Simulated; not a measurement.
System: CdBiClO2, space group P2_1/m, 10 atoms in the cell.

Space group P2_1/m (No. 11). a = 6.132 Å, b = 4.189 Å, c = 7.679 Å, α = 90.00°, β = 101.53°, γ = 90.00°
| atom | site | symmetry | x | y | z |
| --- | --- | --- | --- | --- | --- |
| O | 2e | m | 0.5130 | 0.7500 | 0.8640 |
| O | 2e | m | 0.5550 | 0.7500 | 0.4000 |
| Cl | 2e | m | 0.0360 | 0.2500 | 0.8182 |
| Cd | 2e | m | 0.6637 | 0.2500 | 0.9092 |
| Bi | 2e | m | 0.3101 | 0.7500 | 0.5954 |

Computed with an electronic-structure code: DFT with a composed functional (0.82 rPW86 + 0.18 Slater exchange, PBEsol correlation), PAW plane waves, no spin polarisation, 4×6×4 k mesh, 420 eV cutoff.

What will the band structure look like? The path is Γ–Z–D–B–Γ–A–E–Z–C2.

The bands leave a gap. The gap along this path is 2.78 eV and indirect, from the valence-band top between D and B to the conduction-band bottom at B; the smallest direct gap is 2.97 eV, at B. The top valence band spans 0.4 eV and the lowest conduction band 1.2 eV. The direct gaps are 4.19 eV at Z, 3.61 eV at A and 3.07 eV at Γ.

The atoms aren't at rest in this cell (largest force 1.0 eV/Å), so the relaxed material can differ. Spin-orbit coupling is left out, which matters for Bi.

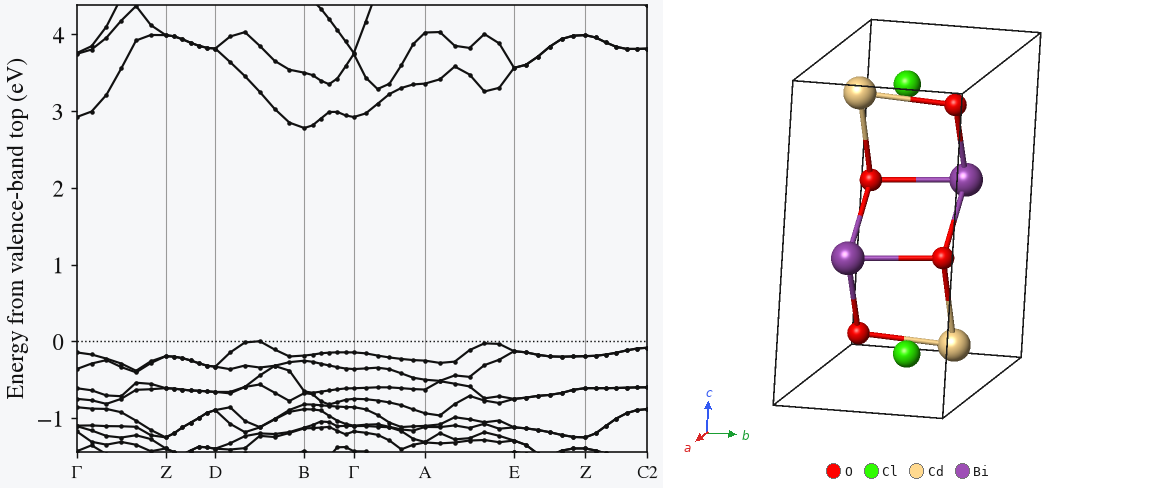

Band structure, beside the structure. Energies are counted from the top of the valence band. The path runs straight from each named point to the next. The path has few k points, so lines between them are rough.

Run time: the run behind this (10 atoms in its input) took 2.4 min (wall time) on one thread (processor not recorded). The program was a development build.
